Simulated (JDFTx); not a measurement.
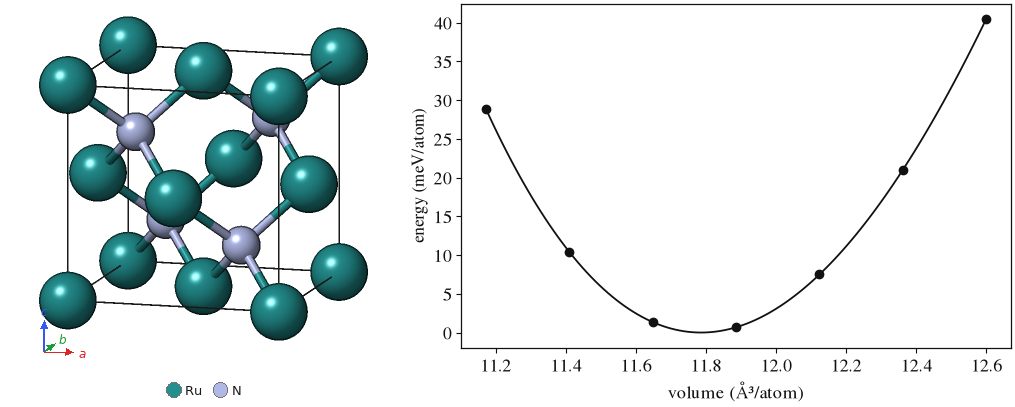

The picture above shows the energy against volume for RuN, space group F-43m (No. 216). The conventional cell is drawn beside the plot.

The given structure:
```
Ru N
1.0
     0.00000    2.28214    2.28214
     2.28214    0.00000    2.28214
     2.28214    2.28214    0.00000
Ru N
1 1
Direct
  0.00000 0.00000 0.00000
  0.25000 0.25000 0.25000
```

How it was computed, with JDFTx 1.7.0 (patched build): plane-wave DFT, no spin polarisation; energies at scaled volumes of the given cell, shape and fractions fixed, counted from the fit's minimum, third-order Birch-Murnaghan fit. Level: PBE.

k mesh 10×10×10; occupations Fermi–Dirac; smearing width 0.05 eV; potentials PseudoDojo SR PBE 0.5 standard; wave cutoff 1143 eV; density cutoff 9143 eV.

This calculation gives: equilibrium volume 11.79 Å³/atom and bulk modulus 262 GPa.

Now Ru is replaced by Ga on all its sites, which gives GaN in the same structure. How do these quantities change?

The equilibrium volume hardly changes (11.79 and 11.77 Å³/atom) and the bulk modulus falls from 262 to 172 GPa (−34 %).

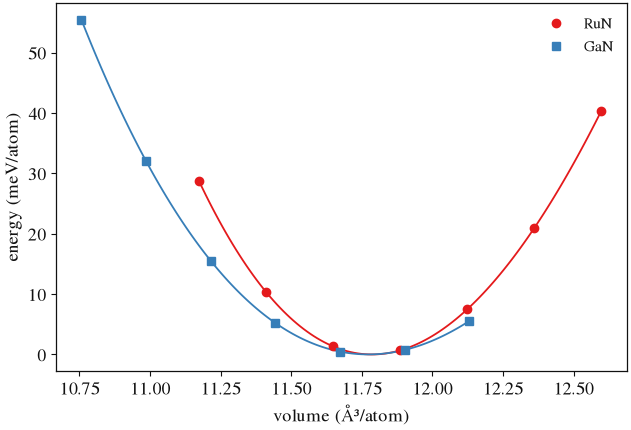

The two results together.

V0 and the bulk modulus come from third-order Birch–Murnaghan fits.
